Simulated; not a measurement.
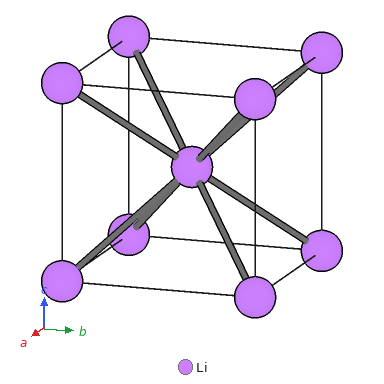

System: Li, space group Im-3m (No. 229). The picture shows the conventional cell.

Starting cell:
```xyz
1
Lattice="-1.7500 1.7500 1.7500 1.7500 -1.7500 1.7500 1.7500 1.7500 -1.7500" Properties=species:S:1:pos:R:3 pbc="T T T"
Li    0.0000    0.0000    0.0000
```

Calculation: periodic Kohn-Sham DFT of a crystal at fixed atoms, scaled to the stated factor times the given cell; pressure positive in compression. Level: PBE.

```csv
setting,value
method,frozen-core PAW
relativity,scalar
k mesh,13×13×13
occupations,Fermi–Dirac
smearing width,0.05 eV
wave cutoff,420 eV
PAW set,soft_2
```

V(given) is 21.44 Å³/atom.

Describe the result: the pressure against V/V(given). The V/V(given) takes the values 0.96, 0.98, 1.00, 1.02, 1.04.

The pressure falls from −0.235 GPa at V/V(given) 0.96 to −1.152 GPa at 1.04.

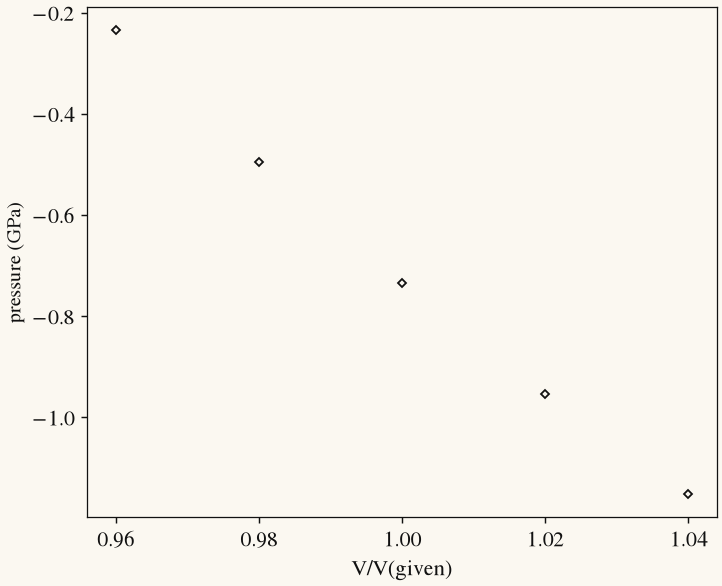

Caveats: the volumes run don't bracket the minimum of the energy, so any equilibrium value is extrapolated.

Time and hardware: 5 timed runs behind this took 2.5 s to 3.2 min of wall time each (median 2.9 s), on one thread (processor not recorded). Launch command: `dft run input.yaml --threads 1 --pin off --max-ram 2048MiB --backend cpu --events-out ev --progress --plain --runs-dir out`. The program was a development build.
